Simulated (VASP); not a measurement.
The cell below is HoAg in space group Pm-3m. Origin of the cell: an entry of the Crystallography Open Database, as set up for an electronic-structure calculation.

```
CELL_PARAMETERS angstrom
3.60000 0.00000 0.00000
0.00000 3.60000 0.00000
0.00000 0.00000 3.60000
ATOMIC_POSITIONS crystal
Ho 0.50000 0.50000 0.50000
Ag 0.00000 0.00000 0.00000
```

The atoms' radii are metallic radii: Ho 1.76 Å, Ag 1.44 Å.

### Find the largest hole by geometry, and further ones that a grid search gives (radius above 0.15 Å; smaller ones may be missed, and maxima closer than 0.25 Å are merged).

```csv
hole,site,"x, y, z",radius (Å),nearest atoms,shape
V1,12h,"0.000, 0.149, 0.500",0.44,2 Ag + 2 Ho,distorted tetrahedral
```

Nearest atoms are those whose sphere lies within 0.15 Å of the hole's sphere; in brackets, those within 0.5 Å. The largest sphere that fits anywhere has a diameter of 0.88 Å; the largest that can travel through the crystal, about 0.5 Å.

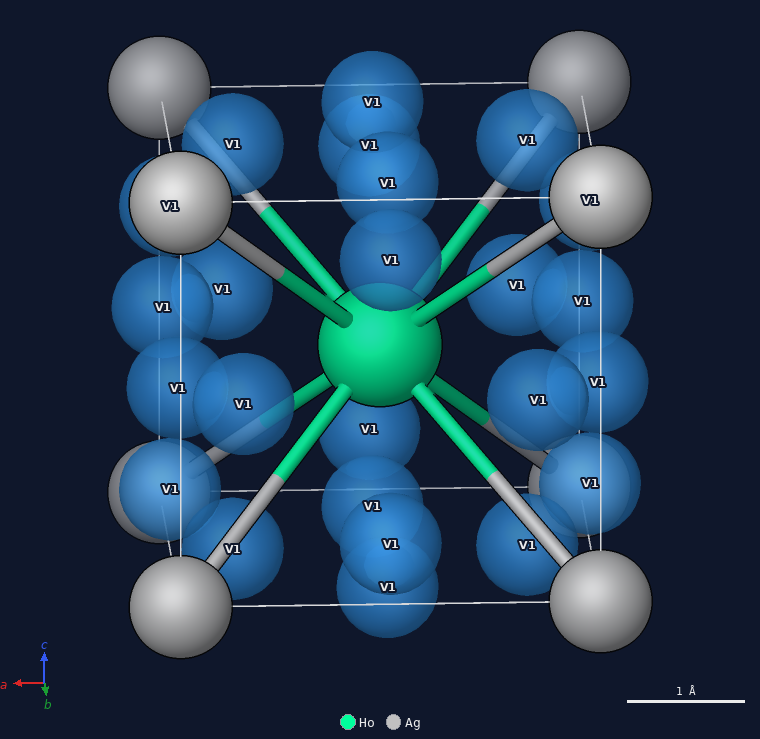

Translucent spheres (V1) fill the 1 hole listed first by a grid search for holes with a radius above 0.15 Å (the largest is sure; smaller ones may be missed, and maxima closer than 0.25 Å are merged) at their true size; atoms are drawn smaller than their model radii. View from a free direction.

Time and hardware: the PBE single point behind this (2 atoms in its input) took 1.9 min of wall time on one MPI rank of AMD EPYC 7R13 (Zen 3). The command was `mpirun -np 1 vasp_std > vasp.out`. The host was shared, so the time is rough.
